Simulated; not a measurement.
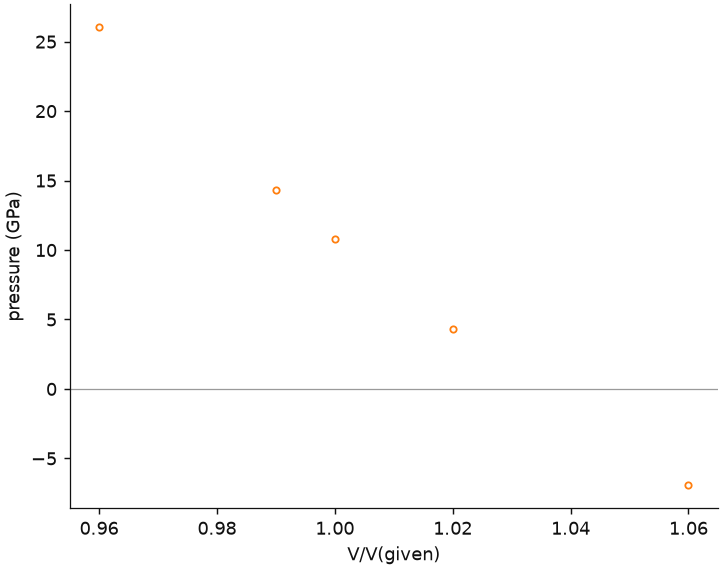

Plotted: pressure against V/V(given).

How it was computed, with an electronic-structure code: periodic Kohn-Sham DFT of a crystal at fixed atoms, scaled to the stated factor times the given cell; pressure positive in compression, energy less spherical unpolarised free atoms. Level: PBE.

Q: For which of these solids was it computed?
A. MgF₂, P4_2/mnm (No. 136), 10.7 Å³/atom
B. Os, P6_3/mmc (No. 194), 14.0 Å³/atom
C. SiO₂, P4_2/mnm (No. 136), 7.8 Å³/atom

A: C, SiO₂: pressure from −6.9 GPa to 26.0 GPa. The others give: Os, pressure from −10.4 GPa to 39.9 GPa; MgF₂, pressure from 1.9 GPa to 14.6 GPa.

For MgF₂, limits of the calculation: the volumes run don't bracket the minimum of the energy, so any equilibrium value is extrapolated; the atomic fractions, and in a volume scan the shape, are frozen while scaling, which makes layered, chain and framework solids too stiff.

For Os, limits of the calculation: field gradient without spin-orbit coupling on heavy atoms; no gap: field gradients move with the k mesh; no spin-orbit coupling on heavy atoms; the atomic fractions, and in a volume scan the shape, are frozen while scaling, which makes layered, chain and framework solids too stiff.

For SiO₂, limits of the calculation: the atomic fractions, and in a volume scan the shape, are frozen while scaling, which makes layered, chain and framework solids too stiff.

Time and hardware: 16 timed runs behind this (inputs of 2 to 6 atoms) needed 7.4 to 25 s of wall time each (median 13 s), on 1 to 2 threads of various Arm Neoverse and Intel Xeon processors. Launch command of the longest: `dft run input.yaml --threads 1 --pin off --max-ram 3072MiB --backend cpu --events-out ev --progress --plain --runs-dir out`. The hosts were shared, so the times are rough. The program was a development build.
